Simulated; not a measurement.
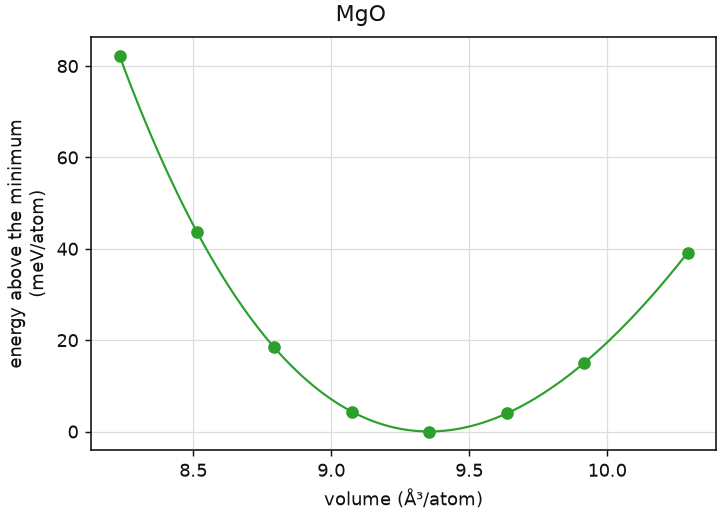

The figure shows the energy above the minimum against volume for MgO, space group Fm-3m (No. 225).

Structure:
```yaml
crystal:
  lattice:
    - [0.00000, 2.10713, 2.10713]
    - [2.10713, 0.00000, 2.10713]
    - [2.10713, 2.10713, 0.00000]
  atoms:
    - { symbol: Mg, position: [0.00000, 0.00000, 0.00000] }
    - { symbol: O, position: [0.50000, 0.50000, 0.50000] }
```

Computed with an electronic-structure code: third-order Birch-Murnaghan fit to density functional energies at scaled volumes of the given relaxed cell, shape and atoms relaxed at each volume (as far as symmetry leaves them free); energies count from the fitted minimum; plane waves with PAW datasets, Γ-centred k mesh. Level: PBEsol, no spin polarisation.

| setting | value |
| --- | --- |
| wave cutoff | 420 eV |
| k mesh | 10×10×10 |
| occupations | Gaussian |
| smearing width | 0.02 eV |

From this curve and the settings, what does the calculation give for the pressure and gap on the k mesh at the same points?

The pressure falls from 26.19 GPa at volume 8.233 Å³/atom to −12.34 GPa at 10.291 Å³/atom, and changes sign near 9.35 Å³/atom. The gap on the k mesh stays open and runs from 5.948 eV at volume 8.233 Å³/atom to 3.761 eV at 10.291 Å³/atom.

| volume (Å³/atom) | pressure (GPa) | gap on the k mesh (eV) |
| --- | --- | --- |
| 8.233 | 26.19 | 5.948 |
| 8.514 | 18.03 | 5.579 |
| 8.794 | 11.05 | 5.236 |
| 9.075 | 5.09 | 4.917 |
| 9.356 | −0.02 | 4.619 |
| 9.636 | −4.39 | 4.340 |
| 9.917 | −8.15 | 4.082 |
| 10.291 | −12.34 | 3.761 |

Wall time of the runs with 2 atoms in the input, where recorded: PBEsol single point (7 runs), 0.46 to 0.64 s each on one thread of Intel Xeon 6975P-C (Granite Rapids); PBEsol cell relaxation, 1.5 s on 4 threads of Arm Neoverse V1. Launch command of the longest: `dft run input.yaml --threads 4 --pin off --max-ram 12288MiB --backend cpu --events-out ev --progress --plain --runs-dir out`. Each time covers all that its run computed. The hosts were shared, so the times are rough. The program was a development build.
